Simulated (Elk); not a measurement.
# BaF2: density-of-states calculation

- system: BaF2 (Fm-3m, 3 atoms in the cell)
- method: DFT, PBEsol, all-electron APW+lo, core hole, Dirac cores, scalar-relativistic bands, no spin polarisation (Elk 11.2.3 (patched build))

The structure derives from an entry of the Crystallography Open Database. It belongs to a series of runs on one base structure; here: hole of 1 electron in 3p3/2 of atom 1 (Ba).

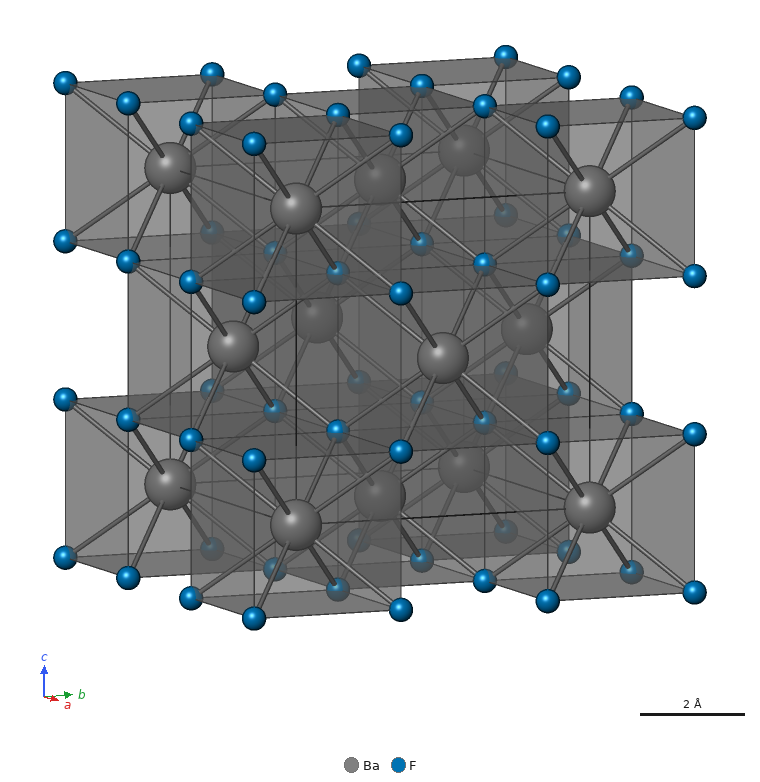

The input geometry (polyhedral view of the cell 4 times as large as that of the calculation, set on its symmetry axes, seen slightly off an axis; polyhedra are completed across the faces of the cell). An atom can appear more than once, as a periodic image.

## Key numbers

- outcome: converged
- space group (tolerance 0.01 Å): Fm-3m (225)
- total energy: −8297.453369 hartree
- Fermi energy: 0.251625 hartree
- hardware: 1 thread of Intel Xeon (Sapphire Rapids), 192 GiB of memory available, shared host
- wall time: 24 s
- peak memory: 0.07 GiB

## The input (elk.in)
```
tasks
  0
  10

xctype
  22

rgkmax
  7.0

gmaxvr
  12.0

lmaxapw
  8

lmaxo
  6

lmaxi
  3

nrmtscf
  1.5

nempty
  10

epspot
  1e-06

epsengy
  1e-05

maxscl
  120

lradstp
  4

swidth
  0.001

sppath
  './'

avec
  0.00000000000 5.85824547265 5.85824547265
  5.85824547265 0.00000000000 5.85824547265
  5.85824547265 5.85824547265 0.00000000000

atoms
  2
  'Ba_h1.in'
  1
  0.000000000000 0.000000000000 0.000000000000   0.000 0.000 0.000
  'F.in'
  2
  0.250000000000 0.250000000000 0.250000000000   0.000 0.000 0.000
  0.750000000000 0.750000000000 0.750000000000   0.000 0.000 0.000

ngridk
  6 6 6

wplot
  150 100 1
  -0.45 0.75
```

Launched with:
```bash
OMP_NUM_THREADS=1 elk
```

## Standard output
```
┌─────────────────────────────────┐
│ Elk code version 11.2.3 started │
└─────────────────────────────────┘

Info(readinput): the functional depends on the density's gradient
 twice the muffin-tin radial points are taken where nrmtscf is not given

┌──────────────────┐
│ Current task : 0 │
└──────────────────┘

┌───────────────────┐
│ Current task : 10 │
└───────────────────┘

Info(writedos):
 Total density of states written to TDOS.OUT

 Partial density of states written to PDOS_Sss_Aaaaa.OUT
 for all species and atoms

 Spin-quantisation axis :    0.000000000       0.000000000       1.000000000

 Eigenvalues of a random matrix symmetrised with the site
 symmetries in the Yₗₘ basis written to ELMIREP.OUT for all
 species and atoms. Degenerate eigenvalues correspond to
 irreducible representations of each site symmetry group

 Interstitial density of states written to IDOS.OUT

 Fermi energy is at zero in plots

 DOS units are states/Hartree/unit cell

┌──────────────────┐
│ Elk code stopped │
└──────────────────┘
```

## INFO.OUT (set-up, first and last loops)
```
┌─────────────────────────┐
│ Elk code version 11.2.3 │
└─────────────────────────┘

All units are atomic (Hartree, Bohr, etc.)

┌─────────────────────────────────────────────────┐
│ Ground-state run starting from atomic densities │
└─────────────────────────────────────────────────┘

Lattice vectors :
   0.000000000       5.858245473       5.858245473
   5.858245473       0.000000000       5.858245473
   5.858245473       5.858245473       0.000000000

Reciprocal lattice vectors :
 -0.5362685241      0.5362685241      0.5362685241
  0.5362685241     -0.5362685241      0.5362685241
  0.5362685241      0.5362685241     -0.5362685241

Unit cell volume      :    402.0987216
Brillouin zone volume :   0.6168888387

Muffin-tin inner radius fraction :   0.1000000000E-01

Nuclei treated as point charges

Species : 1 (Ba_h1)
 parameters loaded from : Ba_h1.in
 name : barium
 nuclear charge    :   -56.00000000
 electronic charge :    56.00000000
 atomic mass :    250331.8071
 muffin-tin radius :    2.810000000
 number of radial points in muffin-tin :   1049
 inner part over the whole radius :   0.9873902509E-02
 number on inner part of muffin-tin    :    757
 approximate nuclear radius :   0.9171481901E-04
 number of mesh points to nuclear radius :    396
 atomic positions (lattice), magnetic fields (Cartesian) :
  1 :   0.00000000  0.00000000  0.00000000    0.00000000  0.00000000  0.00000000

Species : 2 (F)
 parameters loaded from : F.in
 name : fluorine
 nuclear charge    :   -9.000000000
 electronic charge :    9.000000000
 atomic mass :    34631.97045
 muffin-tin radius :    2.000000000
 number of radial points in muffin-tin :    449
 inner part over the whole radius :   0.9555971339E-02
 number on inner part of muffin-tin    :    313
 approximate nuclear radius :   0.5278478738E-04
 number of mesh points to nuclear radius :    141
 atomic positions (lattice), magnetic fields (Cartesian) :
  1 :   0.25000000  0.25000000  0.25000000    0.00000000  0.00000000  0.00000000
  2 :  -0.25000000 -0.25000000 -0.25000000    0.00000000  0.00000000  0.00000000

Total number of atoms per unit cell :    3
Total muffin-tin volume :    159.9616921
 ratio of muffin-tin to unit cell volume :   0.3978169626

Spin treatment :
 spin-unpolarised

Number of Bravais lattice symmetries :   48
Number of crystal symmetries         :   48
Crystal has inversion symmetry
Real symmetric eigensolver will be used

k-point grid :      6     6     6
k-point offset :    0.000000000       0.000000000       0.000000000
k-point set is reduced with full crystal symmetry group
Total number of k-points :       16

Muffin-tin radius times maximum |G+k| :    7.000000000
 using average radius
Maximum |G+k| for APW functions       :    3.083700441
Maximum (1/2)|G+k|²                   :    4.754604203
Maximum |G| for potential and density :    12.00000000
Constant for pseudocharge density :    8
 order of it for each species :   15  15
 order of it for pair densities of each species (exact exchange by exxq0 0: 15) :   15   6
Radial integration step length :    4

G-vector grid sizes :     32    32    32
Number of G-vectors :    11791

Maximum angular momentum used for
 APW functions            :    8
 outer part of muffin-tin :    6
 inner part of muffin-tin :    3

Total nuclear charge    :   -74.00000000
Total core charge       :    39.00000000
Total valence charge    :    35.00000000
Total excess charge     :    0.000000000
Total electronic charge :    74.00000000

Effective Wigner radius, rₛ :    1.090613295

Number of empty states         :     30
Total number of valence states :     48
Total number of core states    :     40

Third-order local-orbitals added for an l without core states : T
Total number of local-orbitals :     54

Exchange-correlation functional :     22     0     0
 PBEsol, Phys. Rev. Lett. 100, 136406 (2008)
 gradient requirement :    1
 generalised gradient approximation (GGA)

Smearing type :    3
 Fermi-Dirac
Smearing width :   0.1000000000E-02
Effective electronic temperature (K) :    315.7750248

Mixing type :    3
 Broyden mixing, J. Phys. A: Math. Gen. 17, L317 (1984)

Kohn-Sham potential initialised from atomic data

┌──────────────────────────────┐
│ Self-consistent loop started │
└──────────────────────────────┘

┌─────────────────┐
│ Loop number : 1 │
└─────────────────┘

Energies :
 Fermi                       :     0.34429413140380E-01
 sum of occupied eigenvalues :     -5139.3467342162
 electron kinetic            :      8856.2816161166
 core electron kinetic       :      8504.0375804834
 Coulomb                     :     -16939.925069171
 Coulomb potential           :     -13671.746753707
 nuclear-nuclear             :     -721.80803908996
 electron-nuclear            :     -18777.734575950
 Hartree                     :      2559.6175458683
 Madelung                    :     -10104.051692318
 xc potential                :     -323.88159662613
 exchange                    :     -210.07602768794
 correlation                 :     -4.1786248171202
 electron entropic           :    -0.27575146978868E-02
 total energy                :     -8297.9008630744

Charges :
 core                        :    39.00000000
 valence                     :    35.00000000
 interstitial                :    1.957735460
 muffin-tins (core leakage)
  species : 1 (Ba_h1)
   atom 1                    :    53.88828160     (  0.1766340134E-05)
  species : 2 (F)
   atom 1                    :    9.076991471     ( -0.1003051345E-05)
   atom 2                    :    9.076991471     ( -0.1003051345E-05)
 total in muffin-tins        :    72.04226454
 total calculated charge     :    74.00010957
 total charge                :    74.00000000
 error                       :   0.1095715369E-03

┌─────────────────┐
│ Loop number : 2 │
└─────────────────┘

Energies :
 Fermi                       :     0.39000924071279E-01
 sum of occupied eigenvalues :     -5138.9687852016
 electron kinetic            :      8854.8668545697
 core electron kinetic       :      8503.2581490853
 Coulomb                     :     -16939.666913834
 Coulomb potential           :     -13671.853221976
 nuclear-nuclear             :     -721.80803908996
 electron-nuclear            :     -18777.108850786
 Hartree                     :      2559.2499760424
 Madelung                    :     -10103.740302846
 xc potential                :     -321.98241779575
 exchange                    :     -210.05920511315
 correlation                 :     -4.1784142200914
 electron entropic           :    -0.27402596999144E-02
 total energy                :     -8299.0404188570

Charges :
 core                        :    39.00000000
 valence                     :    35.00000000
 interstitial                :    1.963725496
 muffin-tins (core leakage)
  species : 1 (Ba_h1)
   atom 1                    :    53.88589864     (  0.1778126496E-05)
  species : 2 (F)
   atom 1                    :    9.075187931     ( -0.1003051511E-05)
   atom 2                    :    9.075187931     ( -0.1003051511E-05)
 total in muffin-tins        :    72.03627450
 total calculated charge     :    74.00010878
 total charge                :    74.00000000
 error                       :   0.1087806373E-03

RMS change in Kohn-Sham potential (target) :   0.8240690105     (  0.1000000000E-05)
Absolute change in total energy (target)   :    1.139555783     (  0.1000000000E-04)

[... loops left out ...]

┌──────────────────┐
│ Loop number : 20 │
└──────────────────┘

Energies :
 Fermi                       :     0.25162487497776
 sum of occupied eigenvalues :     -5122.3466154876
 electron kinetic            :      8844.2647453901
 core electron kinetic       :      8503.9397586223
 Coulomb                     :     -16928.508734625
 Coulomb potential           :     -13686.462991236
 nuclear-nuclear             :     -721.80803908996
 electron-nuclear            :     -18739.937597908
 Hartree                     :      2533.2369023731
 Madelung                    :     -10085.277239007
 xc potential                :     -280.14836964165
 exchange                    :     -209.04395553038
 correlation                 :     -4.1648048337042
 electron entropic           :    -0.60460680574527E-03
 total energy                :     -8297.4533542057

Charges :
 core                        :    39.00000000
 valence                     :    35.00000000
 interstitial                :    2.519146830
 muffin-tins (core leakage)
  species : 1 (Ba_h1)
   atom 1                    :    53.51289567     (  0.2099802309E-05)
  species : 2 (F)
   atom 1                    :    8.983978752     ( -0.1003050434E-05)
   atom 2                    :    8.983978752     ( -0.1003050434E-05)
 total in muffin-tins        :    71.48085317
 total calculated charge     :    74.00007651
 total charge                :    74.00000000
 error                       :   0.7651058240E-04

RMS change in Kohn-Sham potential (target) :   0.3837764506E-06 (  0.1000000000E-05)
Absolute change in total energy (target)   :   0.6342863344E-05 (  0.1000000000E-04)

Convergence targets achieved

┌──────────────────┐
│ Loop number : 21 │
└──────────────────┘

Energies :
 Fermi                       :     0.25162460844005
 sum of occupied eigenvalues :     -5122.3466316817
 electron kinetic            :      8844.2647358056
 core electron kinetic       :      8503.9397480643
 Coulomb                     :     -16928.508739639
 Coulomb potential           :     -13686.462983626
 nuclear-nuclear             :     -721.80803908996
 electron-nuclear            :     -18739.937615434
 Hartree                     :      2533.2369148846
 Madelung                    :     -10085.277247827
 xc potential                :     -280.14838386157
 exchange                    :     -209.04395597024
 correlation                 :     -4.1648048446157
 electron entropic           :    -0.60460717305920E-03
 total energy                :     -8297.4533692559

Charges :
 core                        :    39.00000000
 valence                     :    35.00000000
 interstitial                :    2.519146702
 muffin-tins (core leakage)
  species : 1 (Ba_h1)
   atom 1                    :    53.51289575     (  0.2099801897E-05)
  species : 2 (F)
   atom 1                    :    8.983978772     ( -0.1003050477E-05)
   atom 2                    :    8.983978772     ( -0.1003050477E-05)
 total in muffin-tins        :    71.48085330
 total calculated charge     :    74.00007651
 total charge                :    74.00000000
 error                       :   0.7651067268E-04

┌──────────────────────────────┐
│ Self-consistent loop stopped │
└──────────────────────────────┘

Wrote STATE.OUT
```

## File EVALCORE.OUT
```
Species :    1 (Ba_h1), atom :    1
 n =  1, l =  0, k =  1 :   -1369.361165
 n =  2, l =  0, k =  1 :   -217.4975969
 n =  2, l =  1, k =  1 :   -205.0489888
 n =  2, l =  1, k =  2 :   -191.0058597
 n =  3, l =  0, k =  1 :   -46.48603393
 n =  3, l =  1, k =  1 :   -41.26809069
 n =  3, l =  1, k =  2 :   -38.51990766
 n =  3, l =  2, k =  2 :   -29.38108687
 n =  3, l =  2, k =  3 :   -28.79215135
 n =  4, l =  0, k =  1 :   -9.015346315
 n =  4, l =  1, k =  1 :   -7.089196157
 n =  4, l =  1, k =  2 :   -6.496962550

Species :    2 (F), atom :    1
 n =  1, l =  0, k =  1 :   -23.84045233

Species :    2 (F), atom :    2
 n =  1, l =  0, k =  1 :   -23.84045233
```

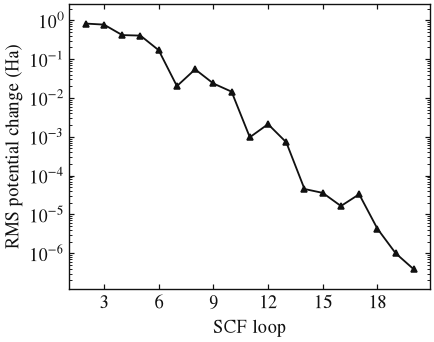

Convergence of the self-consistent field: RMS potential change against the SCF loop. The residual falls unevenly and jumps up by a factor of two or more 3 times on the way down.

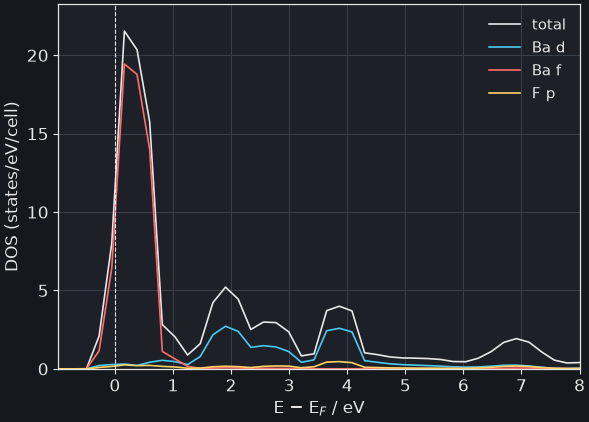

Density of states (resolved by atom and angular momentum inside the muffin-tin spheres), with energies from the Fermi level.
